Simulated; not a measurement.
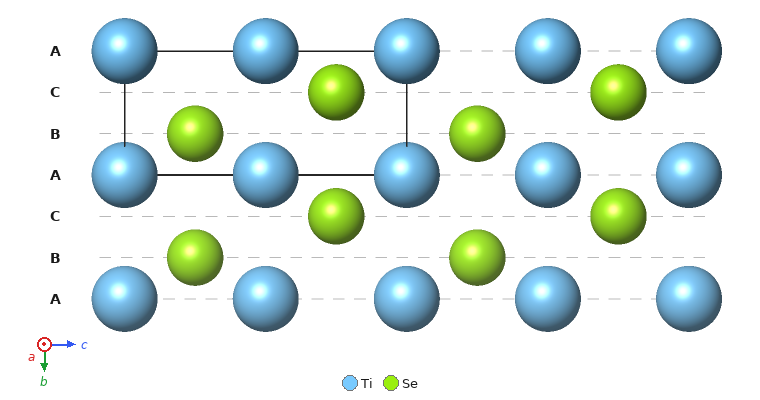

Projection along an edge of the hexagonal mesh, stacking direction c to the right. The dashed lines mark the three columns A (0, 0), B (1/3, 2/3) and C (2/3, 1/3). The sequence starts with the first layer at or above the cell's origin.

The compound is TiSe, taken as the input geometry of an electronic-structure calculation (not necessarily at equilibrium).

List the layers of one repeat.

Ti(A) – Se(B) – Ti(A) – Se(C) (four layers in 6.77 Å).

How are the Se layers alone stacked?

Se layers alone: BC, the hexagonal close-packed type.

Which positions between or in the Se layers do the other atoms fill?

Ti: two octahedral sites, counted in one hexagonal cell.

Heights of the layers:

```json
{"layer": "1", "atoms (column)": "Ti(A)", "height (Å)": "0.00", "to next (Å)": "1.69"}
{"layer": "2", "atoms (column)": "Se(B)", "height (Å)": "1.69", "to next (Å)": "1.69"}
{"layer": "3", "atoms (column)": "Ti(A)", "height (Å)": "3.38", "to next (Å)": "1.69"}
{"layer": "4", "atoms (column)": "Se(C)", "height (Å)": "5.07", "to next (Å)": "1.69"}
```

The calculation behind this (4 atoms in its input) took 91 s of wall time on one thread (processor not recorded). Launch command: `dft run input.yaml --threads 1 --pin off --max-ram 4096MiB --backend cpu --events-out ev --progress --plain --runs-dir out`. The program was a development build.
